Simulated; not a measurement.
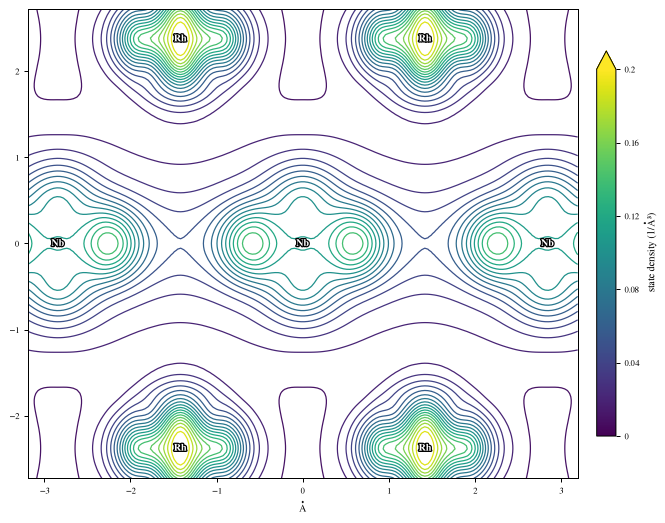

Figure. NbRh. Density of the Kohn–Sham states from −0.25 to +0.25 eV about the Fermi level (the states at the Fermi level), scaled to one electron a cell: a map on the (011̄) plane of the conventional cell.

Space group P4/mmm; the calculation finds a residual pressure of about 8 GPa at this fixed cell.

Computed with DFT PBE, scalar-relativistic, plane waves, PAW.

Core electrons are frozen (PAW), so the fields are smoothed inside the atomic spheres.

The calculation's input:

```
crystal:
  lattice:
    - [2.842, 0.0, 0.0]
    - [0.0, 2.842, 0.0]
    - [0.0, 0.0, 3.809]
  atoms:
    - { symbol: Nb, position: [0.0, 0.0, 0.0] }
    - { symbol: Rh, position: [0.5, 0.5, 0.5] }
basis:
  ecutwfc: 420
  fft_grid_basis: typed
kpoints:
  mp_grid: { grid: [12, 12, 10] }
hamiltonian:
  xc: pbe
  pseudopotentials: { kind: paw }
scf:
  occupations: { method: gaussian, width: 0.05 }
  n_extra_bands: 6
output:
  forces: true
  stress: false
  eigenvalues: true
  bader: false
  write_density: false
  volumetric_format: npy
  band_densities:
    - { e_range: [-0.25, 0.25] }
    - { e_range: [-1.2, 0.0] }
    - { e_range: [0.0, 1.2] }
    - { e_range: [-7.17, -4.76] }
    - { e_range: [-4.76, -2.38] }
  dos:
    e_range: [-30, 8]
    de: 0.02
    method: { smearing: { sigma: 0.03, scheme: gaussian } }
    projected: { site_lists: { Nb: [Nb], Rh: [Rh] } }
checkpoint:
  read: start.run
  write: ck
  compress: false
  write_wavefunctions: false
  write_every: 100000
```

Command:

```sh
dft run input.yaml --threads 1 --pin off --max-ram 2560MiB --backend cpu --events-out ev --progress --plain --runs-dir out
```

The picture shows the conventional cell (a = 2.84 Å, b = 2.84 Å, c = 3.81 Å, α = 90.00°, β = 90.00°, γ = 90.00°).

> Which atoms and orbitals make up these states?

Projected on a minimal set of atomic orbitals (Löwdin), they are Nb 4d (65 %) and Rh 4d (25 %). In space (atomic cells sized by Bader volumes) the density divides as Nb about 60 % and Rh about 40 %.

Time and hardware: of two timed runs behind this (inputs of 2 atoms), the shorter needed 8.6 s of wall time and the longer 24 s, on one thread of Arm Neoverse N1. The hosts were shared, so the times are rough. The program was a development build.
